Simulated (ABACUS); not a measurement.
**A series of single points on ThSi2**

System: ThSi2 (P6/mmm, 3 atoms in the cell).
Method: Kohn-Sham DFT of a periodic cell, PBE, PseudoDojo NC SR 0.4.1 PBE standard, unnamed-code NC actinides, no spin polarisation (ABACUS 3.10.1).

The 6 runs differ only in the geometry, by an even scaling of the cell at fixed fractional positions. The structure derives from an entry of the Crystallography Open Database.

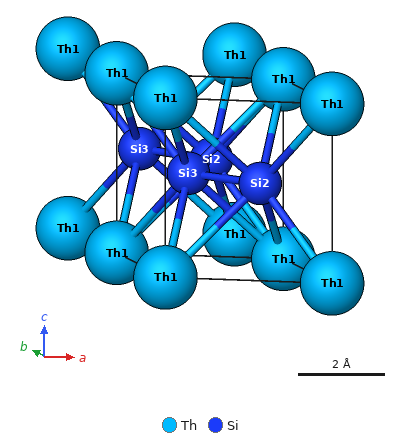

Figure 1. The structure of run 4 (ball-and-stick view of the cell of the calculation, repeated 1 × 2 × 1, seen slightly off an axis; atoms are numbered from 1 in the order of the input).

### Input file of run 4
```
INPUT_PARAMETERS
suffix              ThSi2
calculation         scf
basis_type          pw
pseudo_dir          ./
symmetry            1
dft_functional      pbe
ecutwfc             70
pseudo_rcut         10
nspin               1
nbands              19
ks_solver           dav
smearing_method     fd
smearing_sigma      0.00367493
scf_thr             1e-08
scf_nmax            100
mixing_type         broyden
mixing_beta         0.7
cal_force           1
cal_stress          1
kpar                4
```

### File STRU of run 4
```
ATOMIC_SPECIES
Th 232.0377 Th.upf
Si 28.0850 Si.upf

LATTICE_CONSTANT
1.8897261246

LATTICE_VECTORS
4.0113914976 0.0000000000 0.0000000000
-2.0056957488 3.4739669415 0.0000000000
0.0000000000 0.0000000000 4.2479478343

ATOMIC_POSITIONS
Direct

Th
0.0
1
0.0000000000 0.0000000000 0.0000000000 1 1 1

Si
0.0
2
0.6666666667 0.3333333333 0.5000000000 1 1 1
0.3333333333 0.6666666667 0.5000000000 1 1 1
```

### File KPT of run 4
```
K_POINTS
0
Gamma
8 8 6 0 0 0
```

Command:
```bash
OMP_NUM_THREADS=1 mpirun -np 4 abacus > log
```

Lattice vectors (Å) and fractional positions of run 4:
```
   4.011391    0.000000    0.000000
  -2.005696    3.473967    0.000000
   0.000000    0.000000    4.247948
Th  0.000000  0.000000  0.000000
Si  0.666667  0.333333  0.500000
Si  0.333333  0.666667  0.500000
```

Run 2 differs from it as follows:
```diff
-4.0113914976 0.0000000000 0.0000000000
--2.0056957488 3.4739669415 0.0000000000
-0.0000000000 0.0000000000 4.2479478343
+3.9582542277 0.0000000000 0.0000000000
+-1.9791271138 3.4279487158 0.0000000000
+0.0000000000 0.0000000000 4.1916769990
```

### Results, with one run withheld

| run | volume per atom (Å³) | free energy per atom, from the lowest run given (meV) | pressure (GPa) |
| --- | --- | --- | --- |
| 1 | 18.572 | 70.51 | 13.21 |
| 2 | 18.959 | ? | ? |
| 3 | 19.345 | 22.39 | 6.91 |
| 4 | 19.732 | 8.97 | 4.22 |
| 5 | 20.119 | 1.72 | 1.80 |
| 6 | 20.506 | 0.00 | −0.38 |

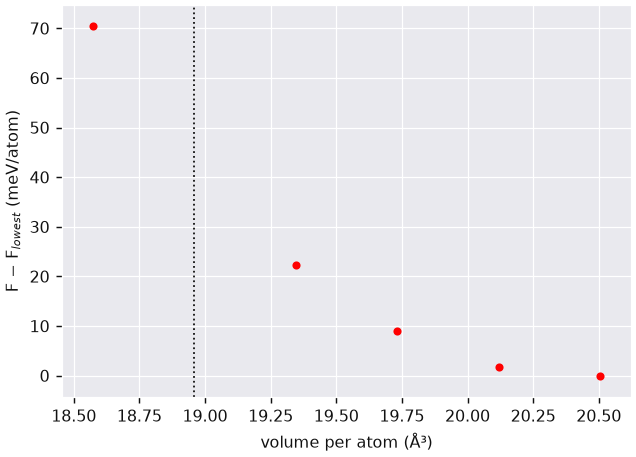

Figure 2. Free energy per atom of the runs given; the dotted line marks run 2.

Fit the runs given and predict run 2.

A cubic polynomial in V^(−2/3) (the Birch–Murnaghan form), fitted to the 5 runs given, misses them by under 0.01 meV per atom. With x = V^(−2/3) − 0.13739 Å⁻², it reads F = 11.68 + 6516 x + 9.1068e+05 x² + 2.0934e+06 x³ (meV per atom). At run 2 it gives 42.61 meV per atom, and the run itself gives 42.65. The slope of the fit gives a pressure −dF/dV of 9.91 GPa there, and the run prints 9.89 GPa. The fit has its minimum at 20.440 Å³ per atom, where V d²F/dV² gives 111 GPa. Cell shape and fractional positions are held, so this is the stiffness under even scaling; the relaxed bulk modulus wasn't computed.

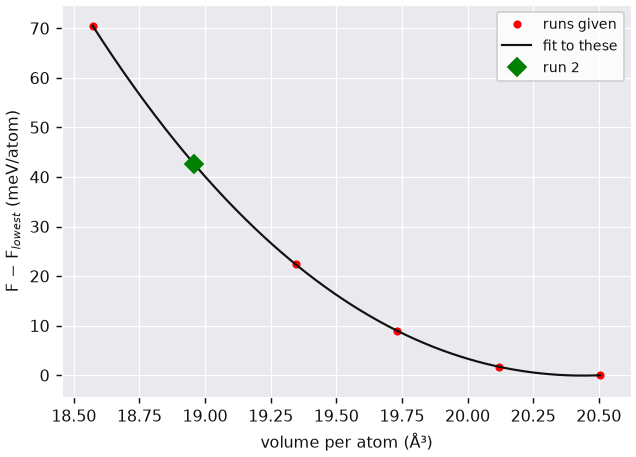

Figure 3. The fit and the withheld run.

### Some lines of the output (run 2)
```
[...]
                          Volume (Bohr^3) = 383.815
                             Volume (A^3) = 56.8755
 E_Fermi        1.1880941327         16.1648499652
 E_Fermi        1.1862652216         16.1399663533
 E_Fermi        1.1890630350         16.1780325567
 E_Fermi        1.1884135349         16.1691956552
 E_Fermi        1.1885351380         16.1708501493
 E_Fermi        1.1885885371         16.1715766821
 E_KS(sigma->0) -363.9837734363      -4952.2532982741
 E_Fermi        1.1885902862         16.1716004804
 final etot is -4952.2585014 eV
 EFERMI = 16.17160048 eV
 TOTAL-PRESSURE: 98.931494 KBAR
 !FINAL_ETOT_IS -4952.2585014287551530 eV
```

Notes: Spin–orbit coupling is left out, which matters for Th.

Cost: 6 timed runs behind this (PBE equation of state; inputs of 3 atoms) needed 9.7 to 12 s of wall time each (median 12 s), on 4 MPI ranks of Intel Xeon 6975P-C (Granite Rapids). The hosts were shared, so the times are rough.
